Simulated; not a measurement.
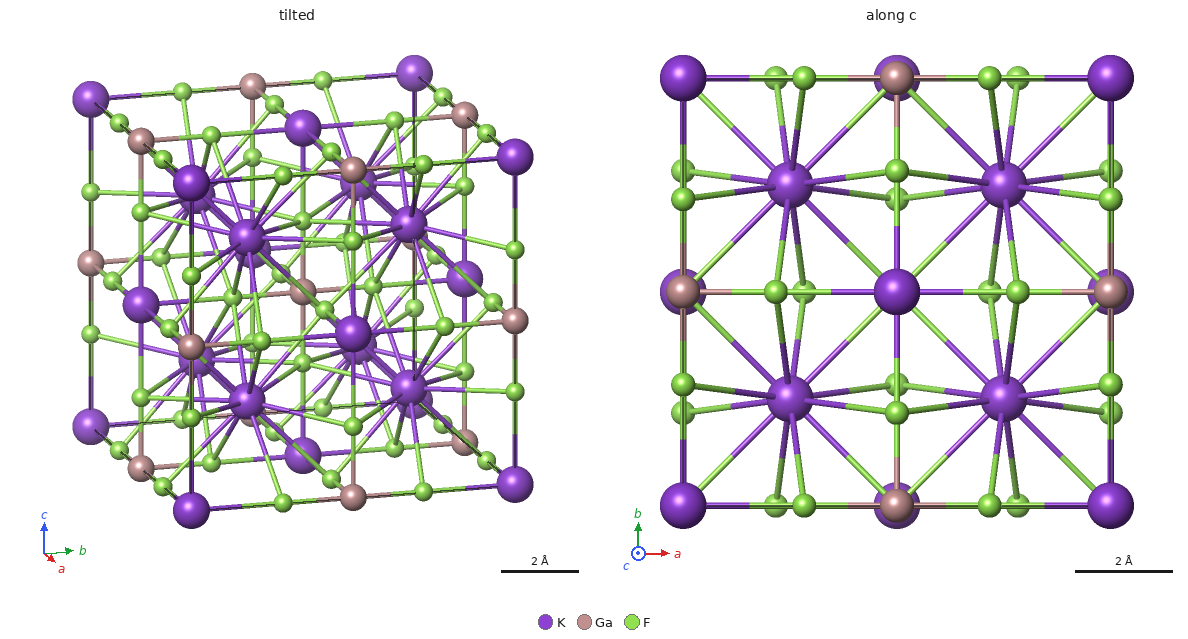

The figure gives a ball-and-stick picture of the atoms, viewed slightly off an axis and along the c axis. The parallelepiped is the conventional unit cell. Cell: a = 8.86 Å, b = 8.86 Å, c = 8.86 Å, α = 90.00°, β = 90.00°, γ = 90.00°.

Its origin is a structure as deposited in the Crystallography Open Database, scaled to 99.5 % of the listed volume. The geometry is the end of a relaxation with the program, DFT, PAW plane waves, PBE.

**State composition, symmetry and coordination.**

The structure is one of K3GaF6. The atoms follow space group Fm-3m (No. 225); the Bravais lattice is face-centred cubic. There are 40 atoms in the cell: 12 K, 4 Ga, 24 F. Ga is linked to six F in an octahedral arrangement at about 1.9 Å. The neighbours of F are five K and one Ga in a distorted octahedral arrangement (about 2.5 to 3.1 Å to K, 1.9 Å to Ga). K takes two kinds of site: 8c with twelve F at about 3.1 Å; 4a with six F in an octahedral arrangement at about 2.5 Å. With all bonds counted the structure is a three-dimensional framework. Leaving out the bonds to K, what remains is separate GaF6 groups.

Method used: DFT, PAW plane waves, PBE. It ran with a plane-wave cutoff of 420 eV, k-points about 0.25 Å⁻¹ apart, Fermi-Dirac smearing of 0.1 eV, no spin polarisation.

**Classify it as metallic or gapped, with the value.**

An insulator at this level, with a gap of 5.81 eV on the k-mesh.

**What does a Bader analysis give?**

K +0.87 to +0.91 e; Ga +2.09 e; F -0.80 e.

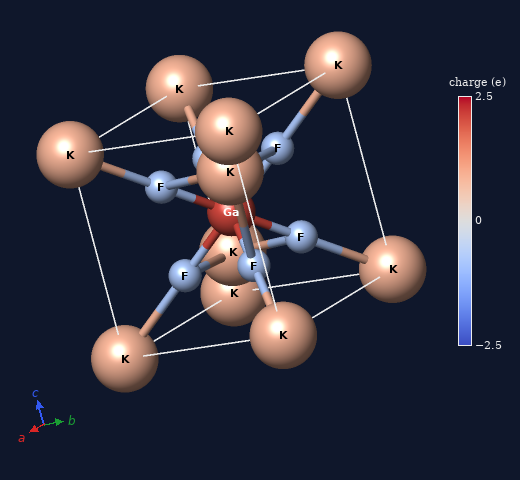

The atoms coloured by those charges. The run's cell of 10 atoms is drawn, so axes and origin can differ from the first picture.

**Does the calculation find this structure at rest?**

Yes. All forces vanish to within 0.01 eV/Å. The pressure is 0.0 GPa, close to zero.

The run behind this (10 atoms in its input) needed 53 s of wall time on 2 threads of Arm Neoverse V1. The command was `dft run input.yaml --threads 2 --pin off --max-ram 3584MiB --backend cpu --events-out ev --progress --plain --runs-dir out`. The host was shared, and the program was a development build.
